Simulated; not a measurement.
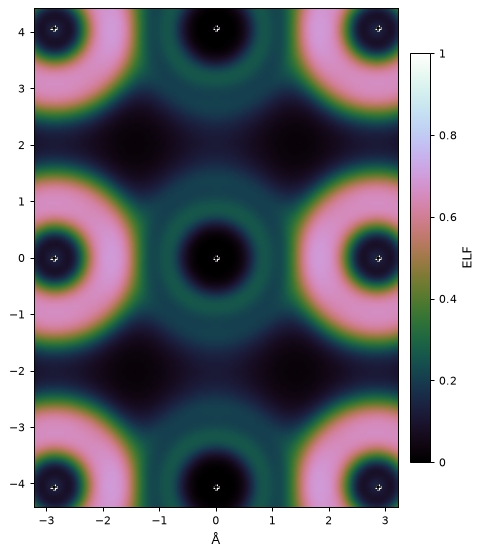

The electron localisation function on a plane through atoms (crosses mark nuclei in the plane).

Computed with DFT PBE, scalar-relativistic, plane waves, PAW.

Candidates:
A. ZrO$_{2}$, a = 3.98 Å, b = 3.98 Å, c = 11.01 Å, α = 90.00°, β = 90.00°, γ = 90.00°. Space group I4₁/amd; a point of a scan over the structure, not its minimum; a structure from a database of computed crystals, not necessarily the ambient phase; changed on purpose from its base cell (mode 12 frozen in at +0.000 Å, strain +e along z and -e/2 along x and y +0.0233); not relaxed (largest force 0.4 eV/Å); PAW files of the earlier set (soft_1).
B. InAs, a = 5.75 Å, b = 4.07 Å, c = 10.76 Å, α = 79.11°, β = 105.50°, γ = 90.00°. Space group Fm-3m; a structure from a database of computed crystals, not necessarily the ambient phase; PAW files of the earlier set (soft_1).

Which system is this?

Answer. Candidate B: InAs on the (001) plane of the calculation cell, which holds In and As. In–As (2.88 Å): the ELF is about 0.45 at the midpoint and 0.20 at its lowest between the atoms.

Of two timed runs behind this (PBE single point; inputs of 6 to 10 atoms), the shorter needed 16 s of wall time and the longer 5.6 min, on 2 threads of Intel Xeon at 2.5 GHz (Skylake/Cascade Lake). The hosts were shared, and the program was a development build.
